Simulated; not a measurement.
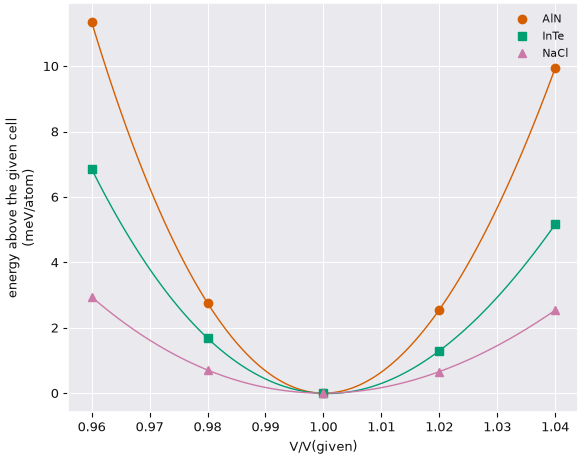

Method: plane-wave density functional theory, PAW datasets, Gaussian smearing 0.05 eV: equation of state, the given cell scaled in volume with shape and atoms relaxed at each volume (as far as symmetry leaves them free); third-order Birch-Murnaghan fit. Level: PBE, no spin polarisation.

```tsv
setting	value
PAW set	soft_2
wave cutoff	420 eV
```

Figure. Energy above the given cell against V/V(given), with one curve for each compound, for AlN, InTe and NaCl (all in space group Fm-3m (No. 225)).

Settings that differ: AlN: k mesh 14×14×14; InTe: k mesh 10×10×10; NaCl: k mesh 10×10×10; V(given) differs: AlN 8.43 Å³/atom, InTe 31.00 Å³/atom, NaCl 23.10 Å³/atom.

The fitted equilibrium volumes, smallest first, are AlN 8.43, NaCl 23.10, InTe 31.02 Å³/atom. The fitted bulk moduli, smallest first, are NaCl 24, InTe 38, AlN 252 GPa.

Run times: 15 of the runs behind this (PBE single point; inputs of 2 atoms) took 0.4 to 8.8 s of wall time each (median 0.87 s), on 2 to 4 threads of Arm Neoverse V1 or Arm Neoverse V2. The hosts were shared, so the times are rough. The program was a development build.
